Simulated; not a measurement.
**NbH₂: densities and their changes**

Space group Fm-3m.

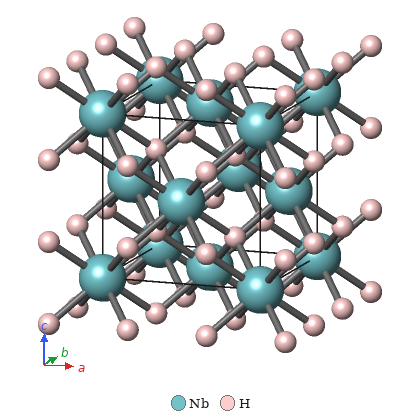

The conventional cell.

Input

```
crystal:
  lattice:
    - [0.0, 2.2815, 2.2815]
    - [2.2815, 0.0, 2.2815]
    - [2.2815, 2.2815, 0.0]
  atoms:
    - { symbol: Nb, position: [0.0, 0.0, 0.0] }
    - { symbol: H, position: [0.25, 0.25, 0.25] }
    - { symbol: H, position: [0.75, 0.75, 0.75] }
basis:
  ecutwfc: 420
  fft_grid_basis: typed
kpoints:
  mp_grid: { grid: [12, 12, 12] }
hamiltonian:
  xc: pbe
  pseudopotentials: { kind: paw }
scf:
  occupations: { method: gaussian, width: 0.05 }
output:
  forces: true
  stress: true
  eigenvalues: true
  bader: true
  write_density: true
  volumetric_format: npy
  elf: true
```

Command:

```sh
dft run input.yaml --threads 1 --pin off --max-ram 2560MiB --backend cpu --events-out ev --progress --plain --runs-dir out
```

The picture shows the conventional cell (a = 4.56 Å, b = 4.56 Å, c = 4.56 Å, α = 90.00°, β = 90.00°, γ = 90.00°).

All numbers below come from an electronic-structure code, DFT PBE, scalar-relativistic, plane waves, PAW.

Core electrons are frozen (PAW), so the maps are meaningful between the atoms, not at the nuclei.

## 1. Bonding charge

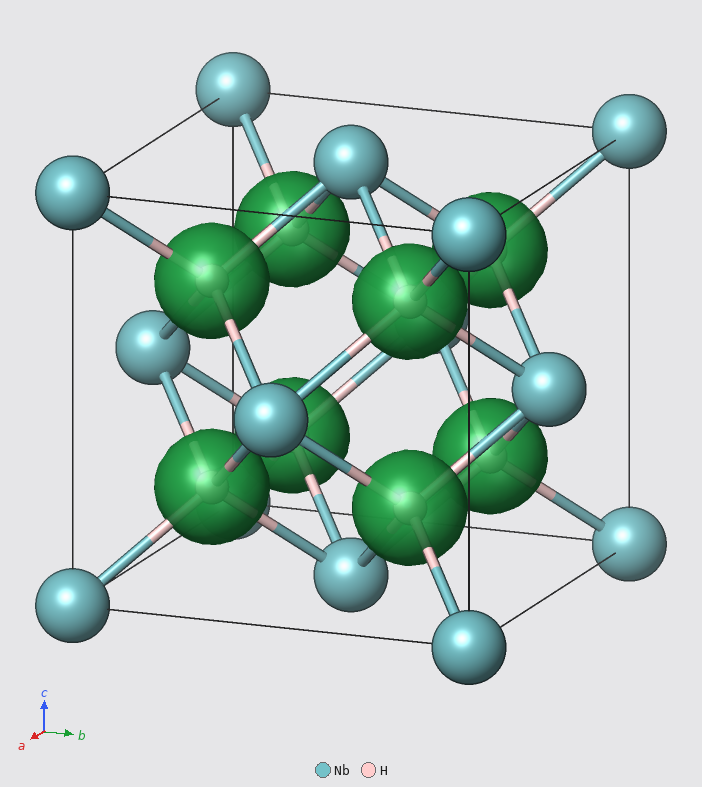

Deformation density (self-consistent density less superposed neutral spherical atoms): green surfaces at +0.08, none at −0.08 e/Å³, in the conventional cell seen slightly off an axis (the regions close to the nuclei are left out). Cores are masked to 1.0 Å (Nb) and 0.4 Å (H).

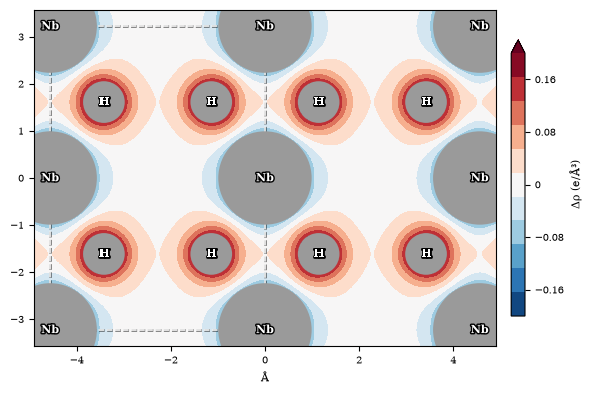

The same field as a map on the (011) plane of the conventional cell, with grey discs over the atomic cores.

What does the deformation density say about the bonding?

Answer. H–Nb (1.98 Å): Δρ is −0.07 e/Å³ at the midpoint (inside or at the edge of a masked core, so read it with care).
- Nb–Nb (3.23 Å): Δρ is +0.018 e/Å³ at the midpoint.
- Over the whole cell, outside the masked cores, the largest gain lies at the edge of the masked core of H, and the largest loss lies at the edge of the masked core of Nb.
- In all about 0.17 e an atom is rearranged against the free atoms.
- Bader charges: Nb +1.25 and H −0.63 e.

## 2. States by energy

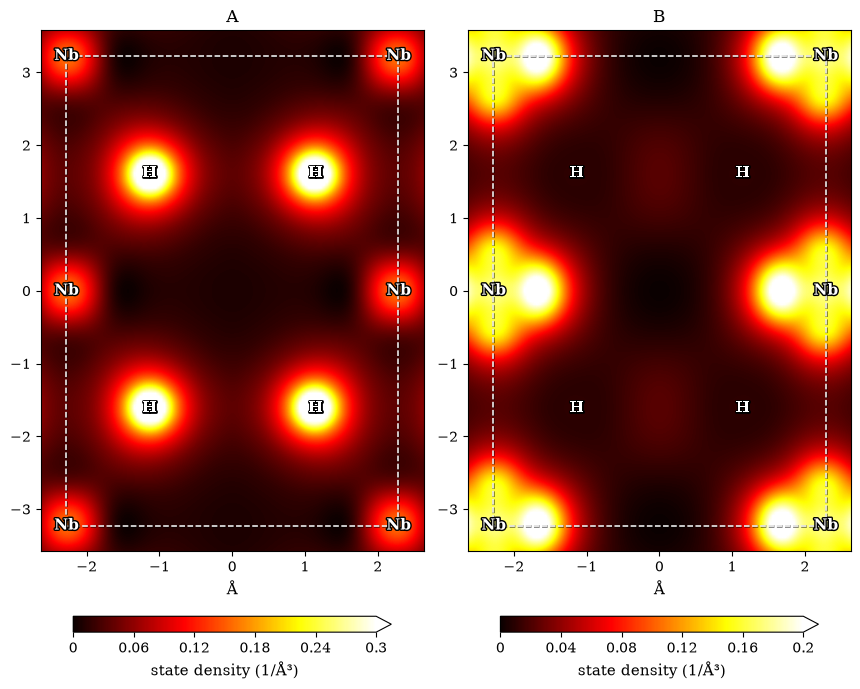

NbH₂: densities of the states in two energy windows, on the (110) plane of the conventional cell.

The windows, about the Fermi level, are −10.7 to −7.1 eV and 0.0 to +1.2 eV. Which panel shows which?

Answer. Panel A: −10.7 to −7.1 eV, the lower third of the occupied valence band, mainly H 1s (45 %), Nb 4d (30 %) and Nb 5s (20 %).
Panel B: 0.0 to +1.2 eV, the empty states just over the Fermi level, mainly Nb 4d (over 95 %).
The characters are Löwdin shares on a minimal set of atomic orbitals.

## 3. Taking out a sublattice

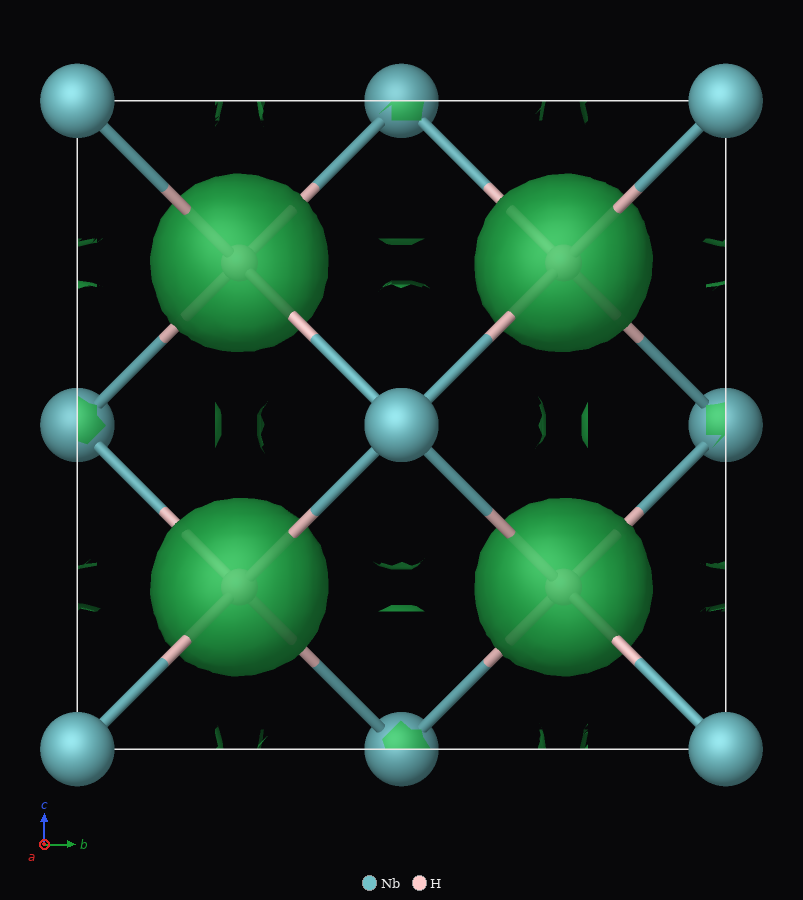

Density of the crystal less the densities of its H sublattice and of the rest (Nb), each computed alone with the atoms in place (the rest without spin, the H sublattice with): green surfaces at +0.04, none at −0.04 e/Å³, in the conventional cell seen along the a axis (the regions close to the nuclei are left out). Cores are masked to 1.0 Å (Nb) and 0.4 Å (H).

Which way does charge flow, and where does it go?

Answer. Over the whole cell, outside the masked cores, the largest gain lies at the edge of the masked core of H, and the largest loss, 0.04 e/Å³, lies 2.0 Å from a hydrogen nucleus and 2.3 Å from a niobium one.
- About 0.2 e is rearranged for each H atom.
- By Bader's partition H carries −0.63 e, so it takes electrons from the rest.

What is E(crystal) − E(H sublattice) − E(rest) for each H atom?

Answer. E(crystal) − E(H sublattice) − E(rest) is −2.8 eV for each H atom (negative: bound). The references are the frozen sublattices, not the elements, so this isn't a formation energy. A moment in a sublattice run without spin would make it less negative.

## 4. Another level of theory

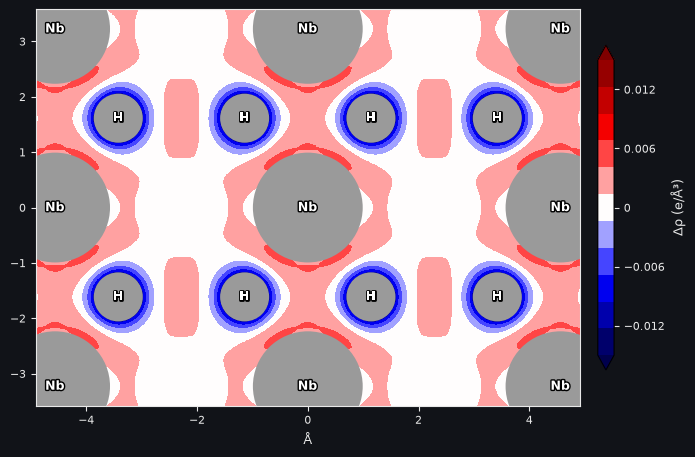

NbH₂: difference of two self-consistent densities at the same geometry, ρ(PBEsol) − ρ(PBE), on the (011) plane of the conventional cell. Grey discs cover the cores, where the PAW densities can't be compared. Cores are masked to 1.0 Å (Nb) and 0.4 Å (H).

Both runs: unnamed code, scalar-relativistic, plane waves and PAW, same cutoff, k-points and PAW files (made with PBE).

How does the change of level move the electrons?

Answer. Against PBE, and outside the masked cores, the largest gain lies in the shortest H–Nb contact, between the masked cores, and the largest loss lies at the edge of the masked core of H.
Bader charges are Nb +1.25 and H −0.63 e with PBE and Nb +1.21 and H −0.61 e with PBEsol.
At this volume the pressure is 0 GPa with PBE and −5 GPa with PBEsol.

## 5. Change of volume

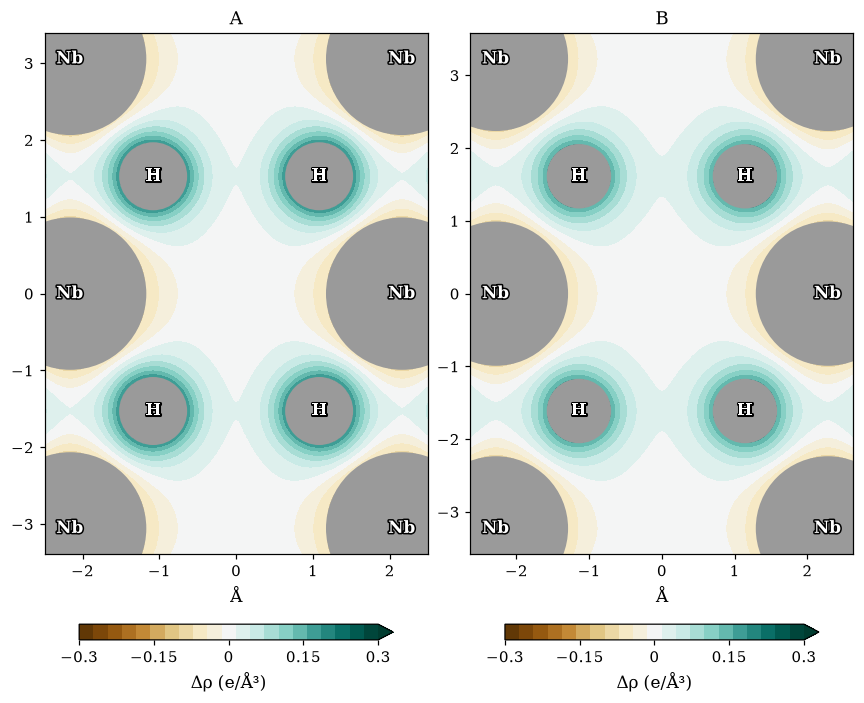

NbH₂: deformation density on the (110) plane of the conventional cell at two volumes, with the same fractional coordinates and one colour scale. Grey discs cover the cores.

How do the two volumes compare, and how does the bonding charge respond?

Answer. B is the larger cell: A has 85 % of the volume of B. The pressure is 0 GPa in B and 40 GPa in A. Bader charges in B: Nb +1.25 and H −0.63 e; in A: Nb +1.21 and H −0.61 e. The rearranged charge is 0.17 e an atom in B and 0.17 e in A.

## 6. Putting it together

Charge passes from Nb (Pauling electronegativity 1.60) to H (2.20), the direction that the scale predicts. The two pressures give a mean stiffness −ΔP/Δln V of about 247 GPa over this range, with the atoms held at their fractional positions.

Run times: 31 s (base cell), 2.9 s (state densities), 4.7 s (the rest), 10 s (sublattice H), 31 s (PBEsol) and 32 s (scaled cell), on 1 thread of Arm Neoverse N1 (shared host).
